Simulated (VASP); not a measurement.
Electronic-structure run of AlAs

System: AlAs (2 atoms in the cell).
Method: Kohn-Sham DFT of a periodic cell, PBE, VASP PAW PBE potentials, recommended, no spin polarisation (VASP 6.6.1).

The structure derives from an entry of the Crystallography Open Database.

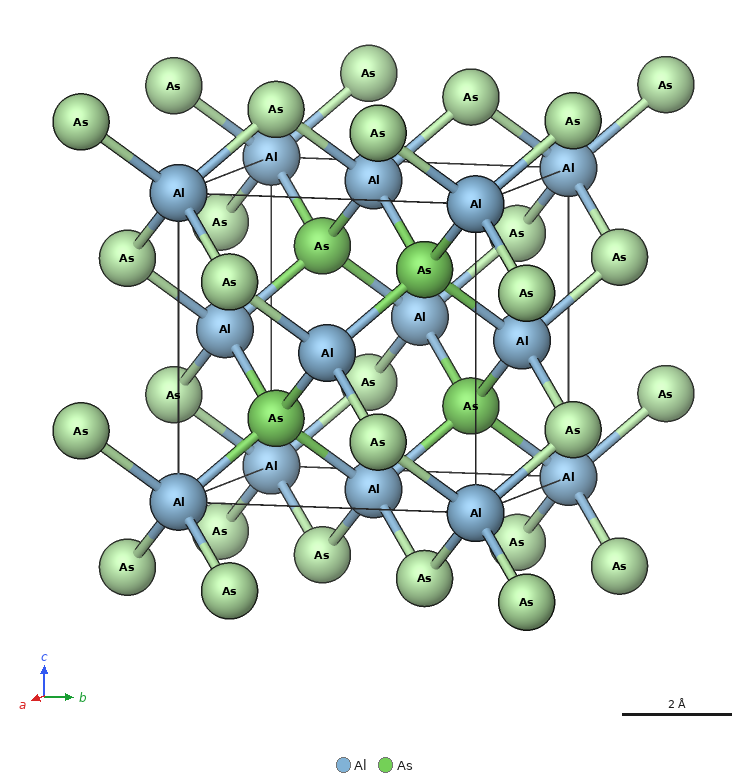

*The structure as given in the input (ball-and-stick view of the cell 4 times as large as that of the calculation, set on its symmetry axes, seen slightly off an axis; neighbours outside the cell are drawn fainter).*

Near neighbours in the crystal (not all of them lie inside the picture): Al has 4 As at 2.48 Å; As has 4 Al at 2.48 Å.

### INCAR
```
SYSTEM = AlAs
PREC = Accurate
ENCUT = 520
EDIFF = 1E-6
ISMEAR = 0
SIGMA = 0.02
LREAL = .False.
LASPH = .True.
NELM = 80
ALGO = Normal
ISIF = 2
LWAVE = .False.
LCHARG = .False.
GGA = PE
```

### KPOINTS
```
Automatic mesh
0
Gamma
  8 8 8
  0 0 0
```

### KPOINTS_OPT
```
path GXWKGLUWLK,UX
20
line-mode
reciprocal
 0.0000000000  0.0000000000  0.0000000000  G
 0.5000000000  0.0000000000  0.5000000000  X

 0.5000000000  0.0000000000  0.5000000000  X
 0.5000000000  0.2500000000  0.7500000000  W

 0.5000000000  0.2500000000  0.7500000000  W
 0.3750000000  0.3750000000  0.7500000000  K

 0.3750000000  0.3750000000  0.7500000000  K
 0.0000000000  0.0000000000  0.0000000000  G

 0.0000000000  0.0000000000  0.0000000000  G
 0.5000000000  0.5000000000  0.5000000000  L

 0.5000000000  0.5000000000  0.5000000000  L
 0.6250000000  0.2500000000  0.6250000000  U

 0.6250000000  0.2500000000  0.6250000000  U
 0.5000000000  0.2500000000  0.7500000000  W

 0.5000000000  0.2500000000  0.7500000000  W
 0.5000000000  0.5000000000  0.5000000000  L

 0.5000000000  0.5000000000  0.5000000000  L
 0.3750000000  0.3750000000  0.7500000000  K

 0.6250000000  0.2500000000  0.6250000000  U
 0.5000000000  0.0000000000  0.5000000000  X
```

### POSCAR
```
AlAs
1.0
    0.0000000000      2.8642080000      2.8642080000
    2.8642080000      0.0000000000      2.8642080000
    2.8642080000      2.8642080000      0.0000000000
Al As
1 1
Direct
    0.0000000000      0.0000000000      0.0000000000
    0.2500000000      0.2500000000      0.2500000000
```

Run as:
```bash
cat potpaw_PBE.64/Al/POTCAR potpaw_PBE.64/As/POTCAR > POTCAR
mpirun -np 1 vasp_std > vasp.out
```

### OSZICAR
```
N       E                     dE             d eps       ncg     rms          rms(c)
DAV:   1     0.147916754909E+02    0.14792E+02   -0.31869E+03   464   0.757E+02
DAV:   2    -0.898840087956E+01   -0.23780E+02   -0.23359E+02   648   0.898E+01
DAV:   3    -0.960007705002E+01   -0.61168E+00   -0.61168E+00   608   0.195E+01
DAV:   4    -0.960285306947E+01   -0.27760E-02   -0.27760E-02   712   0.141E+00
DAV:   5    -0.960286387855E+01   -0.10809E-04   -0.10809E-04   600   0.664E-02    0.312E+00
DAV:   6    -0.941769882022E+01    0.18517E+00   -0.40690E-01   488   0.288E+00    0.181E+00
DAV:   7    -0.938720838065E+01    0.30490E-01   -0.17415E-01   608   0.204E+00    0.673E-01
DAV:   8    -0.938771927208E+01   -0.51089E-03   -0.10400E-02   472   0.627E-01    0.109E-01
DAV:   9    -0.938787671016E+01   -0.15744E-03   -0.32298E-04   688   0.140E-01    0.668E-02
DAV:  10    -0.938802211351E+01   -0.14540E-03   -0.21521E-04   512   0.103E-01    0.106E-02
DAV:  11    -0.938802319131E+01   -0.10778E-05   -0.26857E-05   648   0.251E-02    0.386E-03
DAV:  12    -0.938802374219E+01   -0.55087E-06   -0.18099E-06   528   0.103E-02
   1 F= -.93880237E+01 E0= -.93880237E+01  d E =-.439890E-11
       N       E                     dE             ncg
DAV:   1     0.526091638347E+03   -0.48672E+04      472
DAV:   2    -0.148645521138E+03   -0.67474E+03      680
DAV:   3    -0.163541988249E+03   -0.14896E+02      696
DAV:   4    -0.163579662969E+03   -0.37675E-01      816
DAV:   5    -0.163579860526E+03   -0.19756E-03      640
DAV:   6    -0.163579864297E+03   -0.37711E-05      816
DAV:   7    -0.163579864402E+03   -0.10522E-06      624
       N       E                     dE             ncg
DAV:   1     0.217676953384E+03   -0.82076E+04      464
DAV:   2    -0.330782312089E+03   -0.54846E+03      600
DAV:   3    -0.343634815142E+03   -0.12853E+02      512
DAV:   4    -0.343720579005E+03   -0.85764E-01      648
DAV:   5    -0.343721482489E+03   -0.90348E-03      552
DAV:   6    -0.343721501639E+03   -0.19150E-04      704
DAV:   7    -0.343721501764E+03   -0.12523E-06      512
       N       E                     dE             ncg
DAV:   1     0.618398931960E+03   -0.32056E+04      464
DAV:   2    -0.622840065225E+02   -0.68068E+03      696
DAV:   3    -0.780386758086E+02   -0.15755E+02      592
DAV:   4    -0.781087379338E+02   -0.70062E-01      640
DAV:   5    -0.781095176835E+02   -0.77975E-03      600
DAV:   6    -0.781095359363E+02   -0.18253E-04      592
DAV:   7    -0.781095363909E+02   -0.45462E-06      536
       N       E                     dE             ncg
DAV:   1     0.520551075704E+03   -0.59017E+04      464
DAV:   2    -0.161772907420E+03   -0.68232E+03      592
DAV:   3    -0.181620944597E+03   -0.19848E+02      576
DAV:   4    -0.181722413029E+03   -0.10147E+00      672
DAV:   5    -0.181722676980E+03   -0.26395E-03      608
DAV:   6    -0.181722680481E+03   -0.35015E-05      712
DAV:   7    -0.181722680487E+03   -0.54622E-08      600
       N       E                     dE             ncg
DAV:   1     0.270021572009E+03   -0.80283E+04      464
DAV:   2    -0.324227734985E+03   -0.59425E+03      552
DAV:   3    -0.339791235746E+03   -0.15564E+02      528
DAV:   4    -0.339895851947E+03   -0.10462E+00      680
DAV:   5    -0.339896736281E+03   -0.88433E-03      528
DAV:   6    -0.339896764041E+03   -0.27760E-04      704
DAV:   7    -0.339896764513E+03   -0.47242E-06      568
       N       E                     dE             ncg
DAV:   1     0.394933645949E+03   -0.72183E+04      472
DAV:   2    -0.222388130557E+03   -0.61732E+03      568
DAV:   3    -0.240874152905E+03   -0.18486E+02      568
DAV:   4    -0.240968421568E+03   -0.94269E-01      744
DAV:   5    -0.240968620455E+03   -0.19889E-03      568
DAV:   6    -0.240968622486E+03   -0.20310E-05      776
DAV:   7    -0.240968622489E+03   -0.30437E-08      600
       N       E                     dE             ncg
DAV:   1     0.109014521731E+04   -0.70931E+04      424
DAV:   2     0.528117284900E+03   -0.56203E+03      520
DAV:   3     0.513676731820E+03   -0.14441E+02      656
DAV:   4     0.513630834564E+03   -0.45897E-01      792
DAV:   5     0.513630820984E+03   -0.13579E-04      592
DAV:   6     0.513630820881E+03   -0.10303E-06      800
```

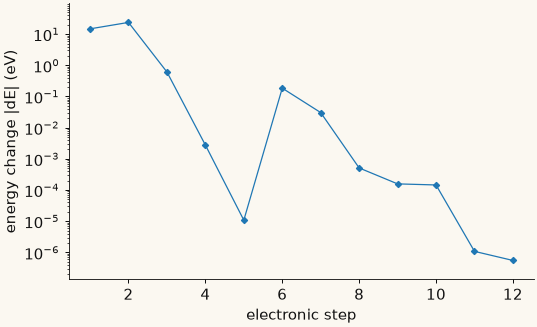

*Convergence of the self-consistent field: energy change |dE| against the electronic step.*

It takes 12 electronic steps. The density is held fixed in the first few steps, and dE rises again when its update begins.

### Parts of OUTCAR
```
SYSTEM = AlAs
   PREC = Accurate
   ENCUT = 520
   EDIFF = 1E-6
   ISMEAR = 0
   LREAL = .False.
   LASPH = .True.
   NELM = 80
   ISIF = 2
   GGA = PE

 ion  position               nearest neighbor table
   1  0.000  0.000  0.000-   2 2.48   2 2.48   2 2.48   2 2.48
   2  0.250  0.250  0.250-   1 2.48   1 2.48   1 2.48   1 2.48

  LATTYP: Found a face centered cubic cell.
 ALAT       =     5.7284160000

  Lattice vectors:

 A1 = (   0.0000000000,   2.8642080000,   2.8642080000)
 A2 = (   2.8642080000,   0.0000000000,   2.8642080000)
 A3 = (   2.8642080000,   2.8642080000,   0.0000000000)

Analysis of symmetry for initial positions (statically):
=====================================================================
 Subroutine PRICEL returns:
 Original cell was already a primitive cell.

 Routine SETGRP: Setting up the symmetry group for a
 face centered cubic supercell.

 Subroutine GETGRP returns: Found 24 space group operations
 (whereof 24 operations were pure point group operations)
 out of a pool of 48 trial point group operations.

The static configuration has the point symmetry T_d .

Analysis of symmetry for dynamics (positions and initial velocities):
=====================================================================
 Subroutine PRICEL returns:
 Original cell was already a primitive cell.

 Routine SETGRP: Setting up the symmetry group for a
 face centered cubic supercell.

 Subroutine GETGRP returns: Found 24 space group operations
 (whereof 24 operations were pure point group operations)
 out of a pool of 48 trial point group operations.

The dynamic configuration has the point symmetry T_d .

 Subroutine INISYM returns: Found 24 space group operations
 (whereof 24 operations are pure point group operations),
 and found     1 'primitive' translations

----------------------------------------------------------------------------------------

                                     Primitive cell

  volume of cell :      46.9941

  direct lattice vectors                    reciprocal lattice vectors
     0.000000000  2.864208000  2.864208000    -0.174568327  0.174568327  0.174568327
     2.864208000  0.000000000  2.864208000     0.174568327 -0.174568327  0.174568327
     2.864208000  2.864208000  0.000000000     0.174568327  0.174568327 -0.174568327

  length of vectors
     4.050601799  4.050601799  4.050601799     0.302361213  0.302361213  0.302361213

  position of ions in fractional coordinates (direct lattice)
     0.000000000  0.000000000  0.000000000
     0.250000000  0.250000000  0.250000000

  ion indices of the primitive-cell ions
   primitive index   ion index
                 1           1
                 2           2

----------------------------------------------------------------------------------------

 KPOINTS: Automatic mesh

Automatic generation of k-mesh.
 Grid dimensions read from file:
 generate k-points for:    8    8    8

 Generating k-lattice:

  Cartesian coordinates                     Fractional coordinates (reciprocal lattice)
    -0.021821041  0.021821041  0.021821041     0.125000000  0.000000000  0.000000000
     0.021821041 -0.021821041  0.021821041     0.000000000  0.125000000  0.000000000
     0.021821041  0.021821041 -0.021821041     0.000000000  0.000000000  0.125000000

  Length of vectors
     0.037795152  0.037795152  0.037795152

  Shift w.r.t. Gamma in fractional coordinates (k-lattice)
     0.000000000  0.000000000  0.000000000

 Subroutine IBZKPT returns following result:
 ===========================================

 Found     29 irreducible k-points:

 Following reciprocal coordinates:
            Coordinates               Weight
  0.000000  0.000000  0.000000      1.000000
  0.125000  0.000000  0.000000      8.000000
  0.250000  0.000000  0.000000      8.000000
  0.375000  0.000000  0.000000      8.000000
  0.500000  0.000000  0.000000      4.000000
  0.125000  0.125000  0.000000      6.000000
  0.250000  0.125000  0.000000     24.000000
  0.375000  0.125000  0.000000     24.000000
  0.500000  0.125000  0.000000     24.000000
 -0.375000  0.125000  0.000000     24.000000
 -0.250000  0.125000  0.000000     24.000000
 -0.125000  0.125000  0.000000     12.000000
  0.250000  0.250000  0.000000      6.000000
  0.375000  0.250000  0.000000     24.000000
  0.500000  0.250000  0.000000     24.000000
 -0.375000  0.250000  0.000000     24.000000
 -0.250000  0.250000  0.000000     12.000000
  0.375000  0.375000  0.000000      6.000000
  0.500000  0.375000  0.000000     24.000000
 -0.375000  0.375000  0.000000     12.000000
  0.500000  0.500000  0.000000      3.000000
  0.375000  0.250000  0.125000     24.000000
  0.500000  0.250000  0.125000     48.000000
 -0.375000  0.250000  0.125000     24.000000
 [... further k-points ...]
   k-points           NKPTS =     29   k-points in BZ     NKDIM =     29   number of bands    NBANDS=      8
   number of dos      NEDOS =    301   number of ions     NIONS =      2
   total plane-waves  NPLWV =  27000
   dimension x,y,z NGX =    30 NGY =   30 NGZ =   30
   dimension x,y,z NGXF=    60 NGYF=   60 NGZF=   60
   ions per type =               1   1
   NGX,Y,Z   is equivalent  to a cutoff of  12.31, 12.31, 12.31 a.u.
   NGXF,Y,Z  is equivalent  to a cutoff of  24.63, 24.63, 24.63 a.u.
 SYSTEM =  AlAs
   PREC   = accura    normal or accurate (medium, high low for compatibility)
   ISTART =      0    job   : 0-new  1-cont  2-samecut
   ICHARG =      2    charge: 1-file 2-atom 10-const
   ISPIN  =      1    spin polarized calculation?
   LNONCOLLINEAR =      F non collinear calculations
   LSORBIT =      F    spin-orbit coupling
   LASPH  =      T    aspherical Exc in radial PAW
   ENCUT  =  520.0 eV  38.22 Ry    6.18 a.u.   7.53  7.53  7.53*2*pi/ulx,y,z
   NELM   =     80;   NELMIN=  2; NELMDL= -5     # of ELM steps
   EDIFF  = 0.1E-05   stopping-criterion for ELM
   LREAL  =      F    real-space projection
   EDIFFG = 0.1E-04   stopping-criterion for IOM
   NSW    =      0    number of steps for IOM
   IBRION =     -1    ionic relax: 0-MD 1-quasi-New 2-CG
   NFREE  =      0    steps in history (QN), initial steepest desc. (CG)
   ISIF   =      2    stress and relaxation
   ISYM   =      2    0-nonsym 1-usesym 2-fastsym
   POTIM  = 0.5000    time-step for ionic-motion
   TEBEG  =    0.0;   TEEND  =   0.0 temperature during run
   PSTRESS=    0.0 pullay stress
   NELECT =       8.0000    total number of electrons
   NUPDOWN=      -1.0000    fix difference up-down
   EMIN   =  10.00;   EMAX   =-10.00  energy-range for DOS
   EFERMI =   0.00;   METHOD = LEGACY
   ISMEAR =     0;   SIGMA  =   0.02  broadening in eV -4-tet -1-fermi 0-gaus
   EFERMI_NEDOS =   21; number of points for ismear=-14 and -15
   IALGO  =     38    algorithm
   IMIX   =      4    mixing-type and parameters
     AMIX     =   0.40;   BMIX     =  1.00
     AMIX_MAG =   1.60;   BMIX_MAG =  1.00
  volume/ion in A,a.u.               =      23.50       158.57
  Fermi-wavevector in a.u.,A,eV,Ry     =   0.907313  1.714572 11.200536  0.823216
  Thomas-Fermi vector in A             =   2.031105
   LORBIT       =      0    0 simple, 1 ext, 2 COOP (PROOUT), +10 PAW based schemes
   GGA     = PE    functional components
   LHFCALC =     F    Hartree Fock is set to
   AEXX    =    0.0000 exact exchange contribution
   IVDW    =     0    specifies the selected vdW correction
   LEPSILON=     F    determine dielectric tensor
   LRPA    =     F    only Hartree local field effects (RPA)
 non-spin polarized calculation
 Gauss-broadening in eV      SIGMA  =   0.02
  energy-cutoff  :      520.00
  volume of cell :       46.99
 maximum number of plane-waves:      1283
   NGX = 15   NGY = 15   NGZ = 15

 number of electron       7.9999999 magnetization

 Free energy of the ion-electron system (eV)
  ---------------------------------------------------
  ext. energy  EPLUGINS =         0.00000000
  ---------------------------------------------------
  free energy    TOTEN  =        -9.38802374 eV

  energy without entropy =       -9.38802374  energy(sigma->0) =       -9.38802374

 E-fermi :   3.6727     XC(G=0):  -8.9036     alpha+bet : -9.9170

 val. band max:        3.5914406803   @ k =   0.0000   0.0000   0.0000
 cond. band min:       5.0865169415   @ k =   0.5000   0.5000   0.0000
 fundamental gap:      1.4950762612
 Fermi energy:         3.6727438120

 k-point     1 :       0.0000    0.0000    0.0000
  band No.  band energies     occupation
      1      -8.0778      2.00000
      2       3.5914      2.00000
      3       3.5914      2.00000
      4       3.5914      2.00000
      5       5.3721      0.00000
      6       7.8182      0.00000
      7       7.8182      0.00000
      8       7.8182      0.00000

 k-point     2 :       0.1250    0.0000    0.0000
  band No.  band energies     occupation
      1      -7.9318      2.00000
      2       2.1670      2.00000
      3       3.4359      2.00000
      4       3.4359      2.00000
      5       6.1719      0.00000
      6       8.0911      0.00000
      7       8.0911      0.00000
      8       8.1752      0.00000

 k-point     3 :       0.2500    0.0000    0.0000
  band No.  band energies     occupation
      1      -7.5283      2.00000
      2       0.2678      2.00000
      3       3.1279      2.00000
      4       3.1279      2.00000
      5       6.0581      0.00000
      6       8.4361      0.00000
      7       8.4361      0.00000
      8       9.8369      0.00000

 k-point     4 :       0.3750    0.0000    0.0000
  band No.  band energies     occupation
      1      -7.0110      2.00000
      2      -1.2201      2.00000
      3       2.8810      2.00000
      4       2.8810      2.00000
      5       5.7294      0.00000
      6       8.3498      0.00000
      7       8.3498      0.00000
      8      11.1834      0.00000

 k-point     5 :       0.5000    0.0000    0.0000
  band No.  band energies     occupation
      1      -6.7380      2.00000
      2      -1.8254      2.00000
      3       2.7911      2.00000
      4       2.7911      2.00000
      5       5.6028      0.00000
      6       8.2446      0.00000
      7       8.2446      0.00000
      8      11.2731      0.00000

 [... the levels of 18 k-points are left out ...]

 k-point    24 :      -0.3750    0.2500    0.1250
  band No.  band energies     occupation
      1      -6.4908      2.00000
      2      -1.5412      2.00000
      3       0.9903      2.00000
      4       2.1088      2.00000
      5       7.1711      0.00000
      6       7.8022      0.00000
      7      10.1295      0.00000
      8      11.0933      0.00000

 [... further k-points ...]

------------------------ aborting loop because EDIFF is reached ----------------------------------------

  FORCE on cell =-STRESS in cart. coord.  units (eV):
  Direction    XX          YY          ZZ          XY          YZ          ZX
  --------------------------------------------------------------------------------------
  -------------------------------------------------------------------------------------
  Total        0.0478789      0.0478789      0.0478789      0.0000000      0.0000000     -0.0000000
  in kB        1.6323417      1.6323417      1.6323417      0.0000000      0.0000000     -0.0000000
  external PRESSURE =       1.6323417 kB  Pullay stress =       0.0000000 kB

 VOLUME and BASIS-vectors are now :
 -----------------------------------------------------------------------------
  energy-cutoff  :      520.00
  volume of cell :       46.99
      direct lattice vectors                 reciprocal lattice vectors
     0.000000000  2.864208000  2.864208000    -0.174568327  0.174568327  0.174568327
     2.864208000  0.000000000  2.864208000     0.174568327 -0.174568327  0.174568327
     2.864208000  2.864208000  0.000000000     0.174568327  0.174568327 -0.174568327

 POSITION                                       TOTAL-FORCE (eV/Angst)
 -----------------------------------------------------------------------------------
      0.00000      0.00000      0.00000         0.000000      0.000000      0.000000
      1.43210      1.43210      1.43210        -0.000000     -0.000000     -0.000000
 -----------------------------------------------------------------------------------
    total drift:                               -0.000000     -0.000000     -0.000000

  FREE ENERGIE OF THE ION-ELECTRON SYSTEM (eV)
  ---------------------------------------------------
  free  energy   TOTEN  =        -9.3880237422 eV

  energy  without entropy=       -9.3880237422  energy(sigma->0) =       -9.38802374
```

### CONTCAR
```
AlAs
   1.00000000000000
     0.0000000000000000    2.8642080000000001    2.8642080000000001
     2.8642080000000001    0.0000000000000000    2.8642080000000001
     2.8642080000000001    2.8642080000000001    0.0000000000000000
  Al              As
     1     1
Direct
     0.0000000000000000    0.0000000000000000    0.0000000000000000
     0.2500000000000000    0.2500000000000000    0.2500000000000000

  0.00000000E+00  0.00000000E+00  0.00000000E+00
  0.00000000E+00  0.00000000E+00  0.00000000E+00
```

### Summary

```json
{"quantity": "outcome", "value": "converged"}
{"quantity": "space group (tolerance 0.01 Å)", "value": "F-43m (216)"}
{"quantity": "electrons treated", "value": "8"}
{"quantity": "free energy", "value": "−9.3880 eV"}
{"quantity": "Fermi energy of the self-consistent step", "value": "3.673 eV"}
{"quantity": "gap on the k-point mesh", "value": "1.50 eV"}
{"quantity": "gap on the band path", "value": "1.49 eV"}
{"quantity": "pressure", "value": "0.16 GPa"}
{"quantity": "largest force (length of the vector)", "value": "under 0.001 eV/Å"}
{"quantity": "hardware", "value": "1 thread of AMD EPYC (Zen 5), 450 GiB of memory available, shared host"}
{"quantity": "wall time", "value": "28 s"}
{"quantity": "peak memory", "value": "0.14 GiB"}
```
